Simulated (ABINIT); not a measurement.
## InSe: band-structure run (part 1 of 3)

System: InSe (4 atoms in the cell).
Method: Kohn-Sham DFT of a periodic cell, TB-mBJ, JTH PAW LDA v2.0, no spin polarisation (ABINIT 10.8.3).

The structure derives from an entry of the Crystallography Open Database.

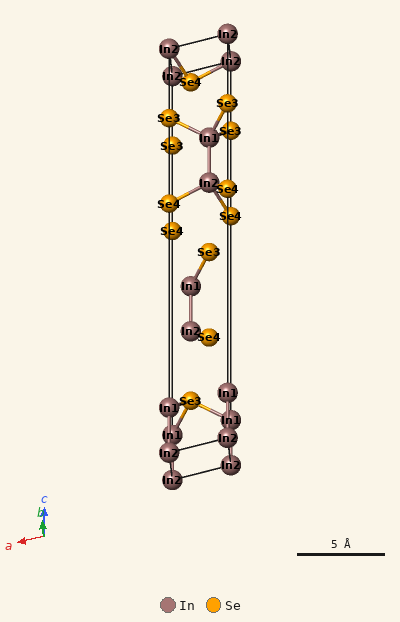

*The structure (ball-and-stick view of the cell 3 times as large as that of the calculation, set on its symmetry axes, seen at an oblique angle; atoms are numbered from 1 in the order of the input).*

Near neighbours in the crystal (not all of them lie inside the picture): In has 1 In at 2.82 Å and 3 Se at 2.63 to 2.64 Å; Se has 3 In at 2.63 to 2.64 Å.

### Input
```
ndtset 2

pp_dirpath "./"
pseudos "In.LDA_PW-JTH.xml, Se.LDA_PW-JTH.xml"

acell 16.5355823142 16.5355823142 16.5355823142
rprim
     0.2285648112     0.1319619553     0.9645435031
    -0.2285648112     0.1319619553     0.9645435031
     0.0000000000    -0.2639239105     0.9645435031
ntypat 2
znucl 49 34
natom 4
typat 1 1 2 2
xred
     0.8886000000     0.8886000000     0.8886000000
     0.0000000000     0.0000000000     0.0000000000
     0.1719000000     0.1719000000     0.1719000000
     0.3835000000     0.3835000000     0.3835000000

ecut 26.0
pawecutdg 48.0

ixc -208012
usekden 1
pawxcdev 0

occopt 3
tsmear 0.00183747

nstep 100
diemix 0.3
optforces 0
optstress 0

iomode 3
prtwf 0
prteig 0
prtebands 0
prtden1 1
prtkden1 1

kptopt1 1
ngkpt1 6 6 6
nshiftk1 1
shiftk1 0.0 0.0 0.0
nband1 23
tolvrs1 1.0e-7

iscf2 -2
getden2 1
getkden2 1
nband2 29
nbdbuf2 4
tolwfr2 1.0e-11
kptopt2 -2
ndivsm2 8
prteig2 1
prtvol2 -3
kptbounds2
     0.0000000000     0.0000000000     0.0000000000
     0.5000000000     0.0000000000     0.0000000000
     0.5000000000     0.1791451724    -0.1791451724
```

Launched with:
```bash
mpirun --bind-to none -np 4 abinit run.abi > log 2>&1
```

### Output
```
.Version 10.8.3 of ABINIT
 DATASET    1 : space group R3 m (#160); Bravais hR (rhombohedral)
================================================================================
 Values of the parameters that define the memory need for DATASET  1.
     intxc =       0    ionmov =       0      iscf =       7    lmnmax =      18
     lnmax =       6     mgfft =      80  mpssoang =       3    mqgrid =    3001
     natom =       4  nloc_mem =       2    nspden =       1   nspinor =       1
    nsppol =       1      nsym =       6    n1xccc =       1    ntypat =       2
    occopt =       3   xclevel =       2
       mpw =        5018          nfft =      512000          nkpt =          32
Pmy_natom=         1
 PAW method is used; the additional fine FFT grid is defined by:
   mgfftf=       108    nfftf =   1259712
================================================================================
================================================================================

 DATASET    2 : space group R3 m (#160); Bravais hR (rhombohedral)
================================================================================
 Values of the parameters that define the memory need for DATASET  2.
     intxc =       0    ionmov =       0      iscf =      -2    lmnmax =      18
     lnmax =       6     mgfft =      80  mpssoang =       3    mqgrid =    3001
     natom =       4  nloc_mem =       2    nspden =       1   nspinor =       1
    nsppol =       1      nsym =       6    n1xccc =       1    ntypat =       2
    occopt =       3   xclevel =       2
       mpw =        5018          nfft =      512000          nkpt =          22
Pmy_natom=         1
 PAW method is used; the additional fine FFT grid is defined by:
   mgfftf=       108    nfftf =   1259712
================================================================================
================================================================================

--------------------------------------------------------------------------------
------------- Echo of variables that govern the present computation ------------
--------------------------------------------------------------------------------
 -outvars: echo values of preprocessed input variables --------
            acell      1.6535582314E+01  1.6535582314E+01  1.6535582314E+01 Bohr
              amu      1.14820000E+02  7.89600000E+01
           diemix      3.00000000E-01
             ecut      2.60000000E+01 Hartree
           getden1          0
           getden2          1
          getkden1          0
          getkden2          1
             iscf1          7
             iscf2         -2
              ixc     -208012
           jdtset        1    2
           kptopt1          1
           kptopt2         -2
         kptrlatt        6    0    0      0    6    0      0    0    6
          kptrlen1     4.53534270E+01
          kptrlen2     3.00000000E+01
            natom           4
            nband1         23
            nband2         29
           nbdbuf1          0
           nbdbuf2          4
           ndtset           2
           ndivsm1          0
           ndivsm2          8
            ngfft          80      80      80
          ngfftdg         108     108     108
             nkpt1         32
             nkpt2         22
            nstep         100
             nsym           6
           ntypat           2
           occopt           3
        optforces           0
        optstress           0
        pawecutdg      4.80000000E+01 Hartree
         pawxcdev           0
        prtebands           0
           prteig1          0
           prteig2          1
          prtkden           1
           prtvol1          0
           prtvol2         -3
            prtwf           0
            rprim      2.2856481120E-01  1.3196195530E-01  9.6454350310E-01
                      -2.2856481120E-01  1.3196195530E-01  9.6454350310E-01
                       0.0000000000E+00 -2.6392391050E-01  9.6454350310E-01
           shiftk1     0.00000000E+00  0.00000000E+00  0.00000000E+00
           shiftk2     5.00000000E-01  5.00000000E-01  5.00000000E-01
          spgroup         160
           tolvrs1     1.00000000E-07
           tolvrs2     0.00000000E+00
           tolwfr1     0.00000000E+00
           tolwfr2     1.00000000E-11
           tsmear      1.83747000E-03 Hartree
            typat      1  1  2  2
          usekden           1
           useylm           1
           xangst     -2.2728615750E-17  7.7754718341E-10  2.2499351984E+01
                       0.0000000000E+00  0.0000000000E+00  0.0000000000E+00
                       2.6997760039E-17  1.5041677894E-10  4.3525079969E+00
                      -1.5492483378E-16  3.3557200399E-10  9.7102199930E+00
            xcart     -4.2950858988E-17  1.4693512266E-09  4.2517613260E+01
                       0.0000000000E+00  0.0000000000E+00  0.0000000000E+00
                       5.1018372487E-17  2.8424651695E-10  8.2250480749E+00
                      -2.9276550595E-16  6.3413918307E-10  1.8349656409E+01
             xred      8.8860000000E-01  8.8860000000E-01  8.8860000000E-01
                       0.0000000000E+00  0.0000000000E+00  0.0000000000E+00
                       1.7190000000E-01  1.7190000000E-01  1.7190000000E-01
                       3.8350000000E-01  3.8350000000E-01  3.8350000000E-01
            znucl       49.00000   34.00000

================================================================================

 chkinp: Checking input parameters for consistency, jdtset=   1.

 chkinp: Checking input parameters for consistency, jdtset=   2.

================================================================================
== DATASET  1 ==================================================================

--- !DatasetInfo
iteration_state: {dtset: 1, }
dimensions: {natom: 4, nkpt: 32, mband: 23, nsppol: 1, nspinor: 1, nspden: 1, mpw: 5018, }
cutoff_energies: {ecut:  26.0, pawecutdg:  48.0, }
electrons: {nelect:   3.80000000E+01, charge:   0.00000000E+00, occopt:   3.00000000E+00, tsmear:   1.83747000E-03, }
meta: {optdriver: 0, ionmov: 0, optcell: 0, iscf: 7, paral_kgb: 0, }
...

 Real(R)+Recip(G) space primitive vectors, cartesian coordinates (Bohr,Bohr^-1):
 R(1)=  3.7794522  2.1820678 15.9492885  G(1)=  0.1322943  0.0763802  0.0208996
 R(2)= -3.7794522  2.1820678 15.9492885  G(2)= -0.1322943  0.0763802  0.0208996
 R(3)=  0.0000000 -4.3641355 15.9492885  G(3)=  0.0000000 -0.1527603  0.0208996
 Unit cell volume ucvol=  7.8920470E+02 bohr^3
 Angles (23,13,12)=  2.64251818E+01  2.64251818E+01  2.64251818E+01 degrees

 Coarse grid specifications (used for wave-functions):

 getcut: wavevector=  0.0000  0.0000  0.0000  ngfft=  80  80  80
         ecut(hartree)=     26.000   => boxcut(ratio)=   2.10789

 Fine grid specifications (used for densities):

 getcut: wavevector=  0.0000  0.0000  0.0000  ngfft= 108 108 108
         ecut(hartree)=     48.000   => boxcut(ratio)=   2.09452

--- Pseudopotential description ------------------------------------------------
- pspini: atom type   1  psp file is ./In.LDA_PW-JTH.xml
 Pseudopotential format is: paw10
 basis_size (lnmax)=  6 (lmn_size= 18), orbitals=   0   0   1   1   2   2
 Spheres core radius: rc_sph= 2.50644782
 Shapefunction is BESSEL type: shapef(r,l)=aa(1,l)*jl(q(1,l)*r)+aa(2,l)*jl(q(2,l)*r)
 Radius for shape functions =  1.40569481
 Compensation charge density is not taken into account in XC energy/potential

- pspini: atom type   2  psp file is ./Se.LDA_PW-JTH.xml
 Pseudopotential format is: paw10
 basis_size (lnmax)=  4 (lmn_size=  8), orbitals=   0   0   1   1
 Spheres core radius: rc_sph= 2.21132333
 Shapefunction is BESSEL type: shapef(r,l)=aa(1,l)*jl(q(1,l)*r)+aa(2,l)*jl(q(2,l)*r)
 Radius for shape functions =  2.00656599
 Compensation charge density is not taken into account in XC energy/potential

   4.22381822E+03                                ecore*ucvol(ha*bohr**3)
--------------------------------------------------------------------------------

================================================================================

--- !BeginCycle
iteration_state: {dtset: 1, }
solver: {iscf: 7, nstep: 100, nline: 4, wfoptalg: 10, }
tolerances: {tolvrs: 1.00E-07, }
...

     iter   Etot(hartree)      deltaE(h)  residm     vres2
 ETOT  1  -108.61713648876    -1.086E+02 6.763E-02 3.436E+04
 ETOT  2  -107.50041473330     1.117E+00 1.276E-02 1.365E+04
 ETOT  3  -107.37001115674     1.304E-01 3.405E-03 3.983E+03
 ETOT  4  -107.03758356708     3.324E-01 3.171E-03 3.649E+03
 ETOT  5  -106.97848547255     5.910E-02 1.168E-03 1.073E+03
 ETOT  6  -107.01038183035    -3.190E-02 9.916E-04 5.101E+02
 ETOT  7  -107.03345742267    -2.308E-02 1.869E-04 1.925E+02
 ETOT  8  -107.03724425801    -3.787E-03 8.348E-04 6.363E+01
 ETOT  9  -107.02388875016     1.336E-02 2.249E-04 2.250E+01
 ETOT 10  -107.02360061225     2.881E-04 7.052E-04 1.136E+01
 ETOT 11  -107.02516333829    -1.563E-03 1.056E-04 5.237E+00
 ETOT 12  -107.02500158236     1.618E-04 1.039E-04 2.549E+00
 ETOT 13  -107.02529768234    -2.961E-04 4.645E-04 1.248E+00
 ETOT 14  -107.02547554621    -1.779E-04 6.503E-05 6.117E-01
 ETOT 15  -107.02522423086     2.513E-04 2.153E-04 3.007E-01
 ETOT 16  -107.02522265140     1.579E-06 3.394E-05 1.476E-01
 ETOT 17  -107.02525070729    -2.806E-05 8.322E-05 7.254E-02
 ETOT 18  -107.02526748068    -1.677E-05 1.641E-05 3.547E-02
 ETOT 19  -107.02527133378    -3.853E-06 2.989E-05 1.745E-02
 ETOT 20  -107.02524663114     2.470E-05 9.986E-06 8.541E-03
 ETOT 21  -107.02524740788    -7.767E-07 1.059E-05 4.176E-03
 ETOT 22  -107.02526116442    -1.376E-05 6.671E-06 2.027E-03
 ETOT 23  -107.02526236754    -1.203E-06 3.713E-06 9.935E-04
 ETOT 24  -107.02526467197    -2.304E-06 4.460E-06 4.871E-04
 ETOT 25  -107.02526265729     2.015E-06 1.320E-06 2.386E-04
 ETOT 26  -107.02526036855     2.289E-06 2.975E-06 1.175E-04
 ETOT 27  -107.02526248981    -2.121E-06 6.701E-07 5.715E-05
 ETOT 28  -107.02526265594    -1.661E-07 1.984E-06 2.810E-05
 ETOT 29  -107.02526171130     9.446E-07 6.614E-07 1.392E-05
 ETOT 30  -107.02526152687     1.844E-07 1.323E-06 6.840E-06
 ETOT 31  -107.02526124839     2.785E-07 6.525E-07 3.352E-06
 ETOT 32  -107.02526103727     2.111E-07 8.823E-07 1.637E-06
 ETOT 33  -107.02526104675    -9.480E-09 6.434E-07 8.025E-07
 ETOT 34  -107.02526110275    -5.600E-08 5.884E-07 3.910E-07
 ETOT 35  -107.02526106440     3.835E-08 6.338E-07 1.922E-07
 ETOT 36  -107.02526107635    -1.195E-08 4.581E-07 9.457E-08

 At SCF step   36       vres2   =  9.46E-08 < tolvrs=  1.00E-07 =>converged.

Result for kinetic energy density :

--------------------------------------------------------------------------------
 Total kinetic energy density [Ha/Bohr^3]
)     Maximum=    1.1074E+00  at reduced coord.    0.8426    0.8426    0.9907
)     Minimum=    3.6965E-04  at reduced coord.    0.7778    0.7685    0.7685
   Integrated=    3.4968E+01
--------------------------------------------------------------------------------

--- !ResultsGS
iteration_state: {dtset: 1, }
comment   : Summary of ground state results
lattice_vectors:
- [  3.7794522,   2.1820678,  15.9492885, ]
- [ -3.7794522,   2.1820678,  15.9492885, ]
- [  0.0000000,  -4.3641355,  15.9492885, ]
lattice_lengths: [  16.53558,   16.53558,   16.53558, ]
lattice_angles: [ 26.425,  26.425,  26.425, ] # degrees, (23, 13, 12)
lattice_volume:   7.8920470E+02
convergence: {deltae: -1.195E-08, res2:  9.457E-08, residm:  4.581E-07, diffor:  0.000E+00, }
etotal    :  -1.07025261E+02
entropy   :   0.00000000E+00
fermie    :   1.14609521E-01
cartesian_stress_tensor: null
pressure_GPa: null
xred      :
- [  8.8860E-01,   8.8860E-01,   8.8860E-01, In]
- [  0.0000E+00,   0.0000E+00,   0.0000E+00, In]
- [  1.7190E-01,   1.7190E-01,   1.7190E-01, Se]
- [  3.8350E-01,   3.8350E-01,   3.8350E-01, Se]
cartesian_forces: null
force_length_stats: {min: null, max: null, mean: null, }
...

 Integrated electronic density in atomic spheres:
 ------------------------------------------------
 Atom  Sphere_radius  Integrated_density
    1        2.50645         11.13793390
    2        2.50645         11.13494359
    3        2.21132          4.01864323
    4        2.21132          4.01724880

================================================================================

 ----iterations are completed or convergence reached----

 Mean square residual over all n,k,spin=   18.419E-10; max=  45.814E-08
 reduced coordinates (array xred) for    4 atoms
       0.888600000000      0.888600000000      0.888600000000
       0.000000000000      0.000000000000      0.000000000000
       0.171900000000      0.171900000000      0.171900000000
       0.383500000000      0.383500000000      0.383500000000
 rms dE/dt=  0.0000E+00; max dE/dt=  0.0000E+00; dE/dt below (all hartree)
    1       0.000000000000      0.000000000000      0.000000000000
    2       0.000000000000      0.000000000000      0.000000000000
    3       0.000000000000      0.000000000000      0.000000000000
    4       0.000000000000      0.000000000000      0.000000000000

 cartesian coordinates (angstrom) at end:
    1     -0.00000000000000     0.00000000077755    22.49935198374217
    2      0.00000000000000     0.00000000000000     0.00000000000000
    3      0.00000000000000     0.00000000015042     4.35250799685492
    4     -0.00000000000000     0.00000000033557     9.71021999298349
 length scales= 16.535582314200 16.535582314200 16.535582314200 bohr
              =  8.750253323749  8.750253323749  8.750253323749 angstroms
 Fermi (or HOMO) energy (hartree) =   0.11461   Average Vxc (hartree)=  -0.28672
 Eigenvalues (hartree) for nkpt=  32  k points:
 kpt#   1, nband= 23, wtk=  0.00463, kpt=  0.0000  0.0000  0.0000 (reduced coord)
  -0.46518   -0.45979   -0.45979   -0.45717   -0.45717   -0.45570   -0.45570   -0.44982
  -0.44982   -0.44830   -0.40397   -0.39113   -0.12674   -0.02397    0.04226    0.04226
   0.04530    0.04546    0.04546    0.17269    0.19683    0.26976    0.26976
      occupation numbers for kpt#   1
   2.00000    2.00000    2.00000    2.00000    2.00000    2.00000    2.00000    2.00000
   2.00000    2.00000    2.00000    2.00000    2.00000    2.00000    2.00000    2.00000
   2.00000    2.00000    2.00000    0.00000    0.00000    0.00000    0.00000
 prteigrs : prtvol=0 or 1, do not print more k-points.
```
